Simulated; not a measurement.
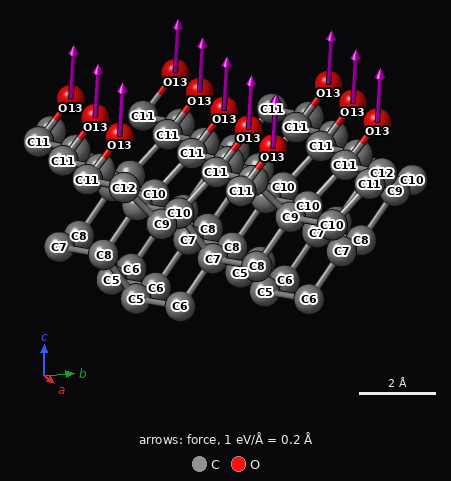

Starting geometry of a slab of composition C$_{12}$O (cut from the Fd-3m phase) with the computed forces as purple arrows. The picture is a ball-and-stick view of the atoms within 5.8 Å of the atom that moves most (axes of the 3 × 2 repeat of the cell, outlined in the plane, without the vacuum), seen slightly off an axis.

Case: O over the place (0/4, 1/4) of the surface cell, its height relaxed. The slab is the (1 1 0) face of C with O on it. 12 atoms are held fixed.

Method: DFT PBEsol, scalar-relativistic, plane waves, PAW.

Input
```yaml
crystal:
  lattice:
    - [2.5129226041, 0.0, 0.0]
    - [0.0, 3.5538092279, 0.0]
    - [0.0, 0.0, 25.2823065103]
  atoms:
    - { symbol: C, position: [0.5, 0.0, 0.3362035025] }
    - { symbol: C, position: [0.0, 0.25, 0.3362035025] }
    - { symbol: C, position: [0.0, 0.5, 0.3859007602] }
    - { symbol: C, position: [0.5, 0.75, 0.3859007602] }
    - { symbol: C, position: [0.5, 0.0, 0.4355980179] }
    - { symbol: C, position: [0.0, 0.25, 0.4355980179] }
    - { symbol: C, position: [0.0, 0.5012213661, 0.4850750696] }
    - { symbol: C, position: [0.5, 0.7487786339, 0.4850750696] }
    - { symbol: C, position: [0.5, 0.0097937657, 0.5360759099] }
    - { symbol: C, position: [0.0, 0.2402062343, 0.5360759099] }
    - { symbol: C, position: [0.0, 0.5296167304, 0.5777788143] }
    - { symbol: C, position: [0.5, 0.7203832696, 0.5777788143] }
    - { symbol: O, position: [0.0, 0.7796167304, 0.6220785699], spin: 2.0 }
basis:
  ecutwfc: 420
kpoints:
  mp_grid: { grid: [11, 8, 1] }
hamiltonian:
  xc: pbesol
scf:
  occupations: { method: gaussian, width: 0.05 }
output:
  forces: true
  eigenvalues: true
  populations: true
  write_density: true
  write_potential: true
  elf: true
  volumetric_format: npy
magnetization:
  spin_polarized: true
relax:
  adjacent_minimum: "off"
  f_tol: 0.02
  max_steps: 25
  constraints:
    - { sites: [0, 1, 2, 3, 4, 5, 6, 7, 8, 9, 10, 11] }
    - { site: 12, fix: xy }
efield:
  axis: 3
  dipole_correction: true
  ramp_width: 0.04
```

Run as
```bash
dft run input.yaml --threads 2 --pin off --max-ram 5120MiB --backend cpu --events-out ev --progress --plain --runs-dir out
```

Q: Is this structure relaxed? If not, where do the atoms go?

A: It isn't relaxed: the largest force vector, on O13, is 7.56 eV/Å. The atoms end up moving mostly along the starting forces (cosine between the two patterns 1.00). Over 3 accepted moves (4 points after the start) the energy falls by 0.902 eV per cell of the calculation. Largest force component left free by the constraints: 7.5 eV/Å at the start, 0.013 eV/Å at the end. 1 step only repeated the SCF at the same geometry. The largest move is that of O13, 0.26 Å along the normal (+c). C stays in place. The lattice vectors keep their values. Near-neighbour distances that change, for instance: C11–O13 1.430 → 1.642 Å. Bond angles that change, for instance: C10–C11–O13 174.1° → 168.5°, C12–C11–O13 72.8° → 75.1°. The program noted that the starting moments weren't kept.

Limits of the set-up: the periodic images lie only 2.5 Å apart, so the values are limited by the cell's size.

Timing: the PBEsol relaxation behind this (13 atoms in its input) needed 4.6 min of wall time on 2 threads of Arm Neoverse V2, with a peak memory of 0.72 GiB. The host was shared, so the time is rough. The program was a development build.
